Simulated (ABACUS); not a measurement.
**Electronic-structure run of NaCl (part 2 of 2)**

The same run, continued: NaCl (2 atoms in the cell); Kohn-Sham DFT of a periodic cell, rPW86PBE, SPMS ONCV 1.0 PBE, no spin polarisation (ABACUS 3.10.1); cutoff 1210.91 eV, 6×6×6 k-mesh, fermi-dirac of 0.05 eV. The structure derives from a Materials Project entry.

Geometry of the input (Å; fractional positions):
```
0.0000  2.7941  2.7941
2.7941  0.0000  2.7941
2.7941  2.7941  0.0000
Cl 0.5000  0.5000  0.5000
Na 0.0000  0.0000  0.0000
```

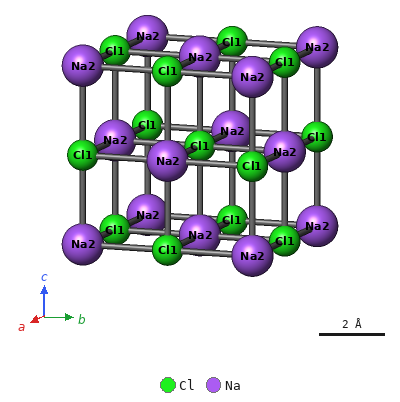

*The structure as given in the input (ball-and-stick view of the cell 4 times as large as that of the calculation, set on its symmetry axes, seen slightly off an axis; atoms are numbered from 1 in the order of the input).*

## The program's output, continued
```
 SETUP K-POINTS
                                    nspin = 1
                   Input type of k points = Monkhorst-Pack(Gamma)
                                   nkstot = 216
                       right hand lattice = 1
(for reciprocal lattice: )
                             BRAVAIS TYPE = 2
                     BRAVAIS LATTICE NAME = 02. Cubic I (body-centered)
                                    ibrav = 2
                       right hand lattice = 1
(for k-lattice: )
                             BRAVAIS TYPE = 2
                     BRAVAIS LATTICE NAME = 02. Cubic I (body-centered)
                                    ibrav = 2
                       right hand lattice = 1
                        ROTATION MATRICES = 48
                               nkstot_ibz = 16
K-POINTS REDUCTION ACCORDING TO SYMMETRY
     IBZ    DIRECT_X    DIRECT_Y    DIRECT_Z  WEIGHT  ibz2bz
       1  0.00000000  0.00000000  0.00000000  0.0046       0
       2  0.16666667  0.16666667  0.16666667  0.0370       1
       3  0.33333333  0.33333333  0.33333333  0.0370       2
       4  0.50000000  0.50000000  0.50000000  0.0185       3
       5  0.16666667  0.16666667  0.00000000  0.0278       7
       6  0.33333333  0.33333333  0.16666667  0.1111       8
       7  0.50000000  0.50000000  0.33333333  0.1111       9
       8  0.50000000  0.33333333  0.33333333  0.1111      10
       9  0.33333333  0.16666667  0.16666667  0.0556      11
      10  0.33333333  0.33333333  0.00000000  0.0278      14
      11  0.50000000  0.50000000  0.16666667  0.1111      15
      12 -0.33333333  0.33333333  0.33333333  0.0556      16
      13  0.50000000  0.50000000  0.00000000  0.0139      21
      14  0.50000000  0.33333333  0.16666667  0.1111      51
      15  0.50000000  0.33333333 -0.33333333  0.1111      52
      16  0.50000000  0.33333333 -0.16666667  0.0556      58

                               nkstot now = 16
[... K-POINTS DIRECT COORDINATES: 16 rows ...]

           k-point number in this process = 4
       minimum distributed K point number = 4
[... stars of the k points ...]

[... K-POINTS CARTESIAN COORDINATES: 4 rows ...]

[... K-POINTS DIRECT COORDINATES: 4 rows ...]

 SETUP PLANE WAVES FOR WAVE FUNCTIONS
     energy cutoff for wavefunc (unit:Ry) = 89
              fft grid for wave functions = [ 45, 45, 45 ]
                    number of plane waves = 4909
                         number of sticks = 379

 PARALLEL PW FOR WAVE FUNCTIONS
     PROC   COLUMNS(POT)             PW
        1            379           4909
 --------------- sum -------------------
        1            379           4909

 SETUP NONLOCAL PSEUDOPOTENTIALS IN PLANE WAVE BASIS
 Cl non-local projectors:
 projector 1 L=0
 projector 2 L=0
 projector 3 L=1
 projector 4 L=1
 projector 5 L=2
 projector 6 L=2
 Na non-local projectors:
 projector 1 L=0
 projector 2 L=0
 projector 3 L=1
 projector 4 L=1
      TOTAL NUMBER OF NONLOCAL PROJECTORS = 26

 Init Non-Local PseudoPotential table :
 Init Non-Local-Pseudopotential done.

                                     npwx = 4279

 Make real space PAO into reciprocal space.
       max mesh points in Pseudopotential = 1001
     dq(describe PAO in reciprocal space) = 0.01
                                    max q = 1136

 number of pseudo atomic orbitals for Cl is 2

 number of pseudo atomic orbitals for Na is 3
WARNING: norm of atomic wavefunction # 3 of atomic type Na is 0.996862, renormalized

 -------------------------------------------
 SELF-CONSISTENT
 -------------------------------------------
                                 init_chg = atomic

 PW ALGORITHM --------------- ION=   1  ELEC=   1--------------------------------
 Notice: Threshold on eigenvalues was too large.
 hsover_error=0.16 > DRHO=0.0498449
 Origin diag ethr = 0.01
 New diag ethr = 0.00031153

 Density error is 0.0491683654891
                          Error Threshold = 0.000311530387118
----------------------------------------------------------
     Energy           Rydberg                 eV
----------------------------------------------------------
 E_KohnSham     -116.7929266958      -1589.0492891595
 E_Harris       -116.7330748977      -1588.2349636696
 E_Fermi        0.1457347401         1.9828228617
----------------------------------------------------------

 PW ALGORITHM --------------- ION=   1  ELEC=   2--------------------------------

 Density error is 0.00360585688541
                          Error Threshold = 0.000307302284307
----------------------------------------------------------
     Energy           Rydberg                 eV
----------------------------------------------------------
 E_KohnSham     -116.8041961082      -1589.2026173812
 E_Harris       -116.9450986547      -1591.1196948762
 E_Fermi        0.2981535440         4.0565870772
----------------------------------------------------------

 PW ALGORITHM --------------- ION=   1  ELEC=   3--------------------------------

 Density error is 0.000338423028353
                          Error Threshold = 2.25366055338e-05
----------------------------------------------------------
     Energy           Rydberg                 eV
----------------------------------------------------------
 E_KohnSham     -116.8046652816      -1589.2090008129
 E_Harris       -116.8250988826      -1589.4870142168
 E_Fermi        0.2986225962         4.0629688601
----------------------------------------------------------

 PW ALGORITHM --------------- ION=   1  ELEC=   4--------------------------------

 Density error is 8.25815007487e-07
                          Error Threshold = 2.11514392721e-06
----------------------------------------------------------
     Energy           Rydberg                 eV
----------------------------------------------------------
 E_KohnSham     -116.8046863223      -1589.2092870865
 E_Harris       -116.8050508453      -1589.2142466755
 E_Fermi        0.2981584332         4.0566535981
----------------------------------------------------------

 PW ALGORITHM --------------- ION=   1  ELEC=   5--------------------------------

 Density error is 5.60740916026e-08
                          Error Threshold = 5.1613437968e-09
----------------------------------------------------------
     Energy           Rydberg                 eV
----------------------------------------------------------
 E_KohnSham     -116.8046868512      -1589.2092942821
 E_Harris       -116.8051111470      -1589.2150671229
 E_Fermi        0.2980569992         4.0552735184
----------------------------------------------------------

 PW ALGORITHM --------------- ION=   1  ELEC=   6--------------------------------

 Density error is 7.5499650156e-10
                          Error Threshold = 3.50463072516e-10
----------------------------------------------------------
     Energy           Rydberg                 eV
----------------------------------------------------------
 E_KohnSham     -116.8046868669      -1589.2092944950
 E_KS(sigma->0) -116.8046868669      -1589.2092944950
 E_Harris       -116.8045024752      -1589.2067857184
 E_band         -16.8606327183       -229.4006768545
 E_one_elec     -58.9352754858       -801.8555598060
 E_Hartree      33.0717277640        449.9639402953
 E_xc           -21.4964012082       -292.4735429254
 E_Ewald        -69.4447379369       -944.8441320589
 E_entropy(-TS) 0.0000000000         0.0000000000
 E_descf        0.0000000000         0.0000000000
 E_exx          0.0000000000         0.0000000000
 E_Fermi        0.2980004213         4.0545037363
----------------------------------------------------------

 charge density convergence is achieved
 final etot is -1589.2092945 eV
 EFERMI = 4.0545037363 eV

 STATE ENERGY(eV) AND OCCUPATIONS    NSPIN == 1
 1/4 kpoint (Cartesian) = 0.0000 0.0000 0.0000 (4279 pws)
       1       -47.4860     0.00925926
       2       -19.4329     0.00925926
       3       -19.4329     0.00925926
       4       -19.4329     0.00925926
       5       -11.2158     0.00925926
       6        1.51744     0.00925926
       7        1.51744     0.00925926
       8        1.51744     0.00925926
       9        6.64767    2.77067e-25
      10        12.5242    2.50958e-76
      11        12.5242    2.50958e-76
      12        12.5242    2.50958e-76
      13        14.6504        0.00000
      14        14.6504        0.00000
      15        16.5382        0.00000
      16        18.9247        0.00000
      17        18.9247        0.00000
      18        18.9247        0.00000

 2/4 kpoint (Cartesian) = 0.029825 0.029825 0.029825 (4155 pws)
       1       -47.4857      0.0740741
       2       -19.4411      0.0740741
       3       -19.4335      0.0740741
       4       -19.4335      0.0740741
       5       -11.1286      0.0740741
       6       0.881853      0.0740741
       7        1.44330      0.0740741
       8        1.44330      0.0740741
       9        7.48745    1.12572e-31
      10        11.7888    4.89796e-69
      11        12.8189    5.53631e-78
      12        12.8189    5.53631e-78
      13        14.3776        0.00000
      14        14.3776        0.00000
      15        17.6707        0.00000
      16        18.9968        0.00000
      17        20.2001        0.00000
      18        20.2001        0.00000

 3/4 kpoint (Cartesian) = 0.059650 0.059650 0.059650 (4206 pws)
       1       -47.4853      0.0740741
       2       -19.4574      0.0740741
       3       -19.4347      0.0740741
       4       -19.4347      0.0740741
       5       -10.9461      0.0740741
       6     -0.0974669      0.0740741
       7        1.30221      0.0740741
       8        1.30221      0.0740741
       9        8.59852    2.51675e-41
      10        11.6644    5.90300e-68
      11        12.6684    1.12252e-76
      12        12.6684    1.12252e-76
      13        15.4627        0.00000
      14        15.4627        0.00000
      15        16.9399        0.00000
      16        20.7839        0.00000
      17        21.6552        0.00000
      18        21.6552        0.00000

 4/4 kpoint (Cartesian) = 0.089475 0.089475 0.089475 (4164 pws)
       1       -47.4851      0.0370370
       2       -19.4654      0.0370370
       3       -19.4353      0.0370370
       4       -19.4353      0.0370370
       5       -10.8503      0.0370370
       6      -0.511535      0.0370370
       7        1.23491      0.0370370
       8        1.23491      0.0370370
       9        8.78945    2.76291e-43
      10        12.3140    6.72204e-74
      11        12.4476    4.64927e-75
      12        12.4476    4.64927e-75
      13        16.6695        0.00000
      14        17.4113        0.00000
      15        17.4113        0.00000
      16        18.9299        0.00000
      17        18.9299        0.00000
      18        19.0134        0.00000

------------------------------------------------------------------------------------------
 TOTAL-FORCE (eV/Angstrom)
------------------------------------------------------------------------------------------
                       Cl1         0.0000000000         0.0000000000         0.0000000000
                       Na1         0.0000000000         0.0000000000         0.0000000000
------------------------------------------------------------------------------------------

----------------------------------------------------------------
 TOTAL-STRESS (KBAR)
----------------------------------------------------------------
        20.6922269088         0.0000000000         0.0000000000
        -0.0000000000        20.6922269088         0.0000000000
        -0.0000000000         0.0000000000        20.6922269088
----------------------------------------------------------------
 TOTAL-PRESSURE: 20.692227 KBAR

 --------------------------------------------
 !FINAL_ETOT_IS -1589.2092944949511093 eV
 --------------------------------------------
```
